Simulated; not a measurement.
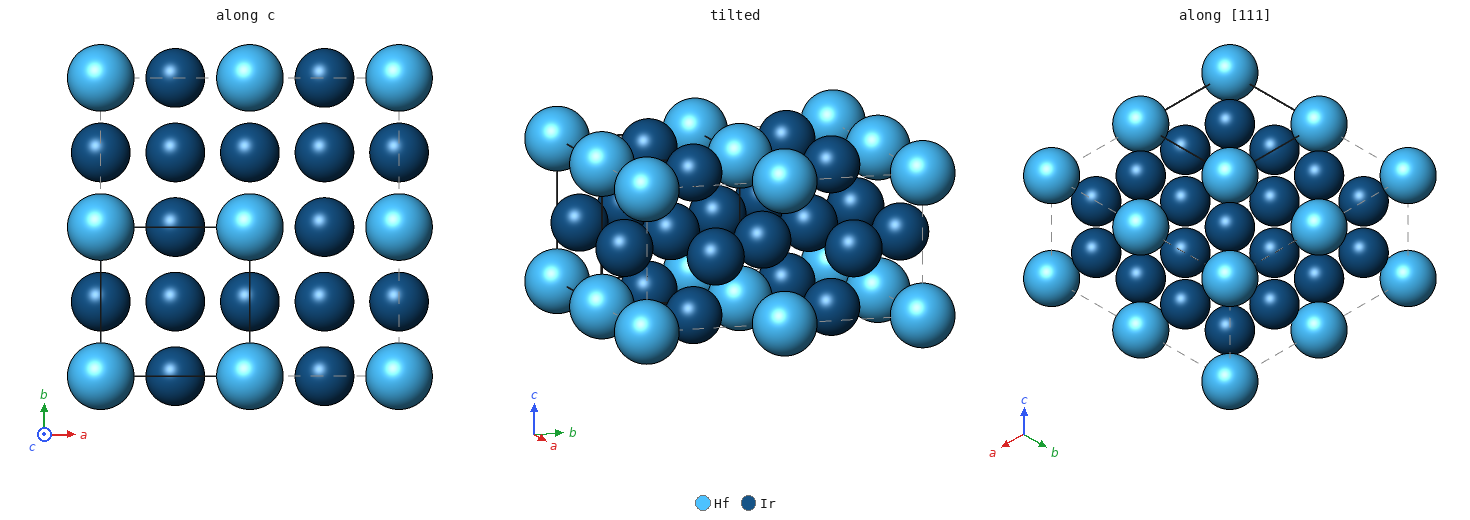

An orthographic spheres-only view of the structure, along the c axis, slightly off an axis and along [111]. The solid box is one conventional unit cell, and 2×2×1 cells are shown.

What can be read from this drawing?

- The formula is HfIr₃.
- It is primitive cubic, space group Pm-3m (No. 221).
- The structure type is Cu₃Au (L1₂) type.
- One cell contains 1 Hf, 3 Ir, 4 atoms in all.
- Each Hf has twelve Ir in a cuboctahedral arrangement. Ir is coordinated by eight Ir and four Hf in a cuboctahedral arrangement.

Its origin is a structure as deposited in the Crystallography Open Database. The cell was then strained or its atoms displaced on purpose. It was set up as input for a calculation with the program.
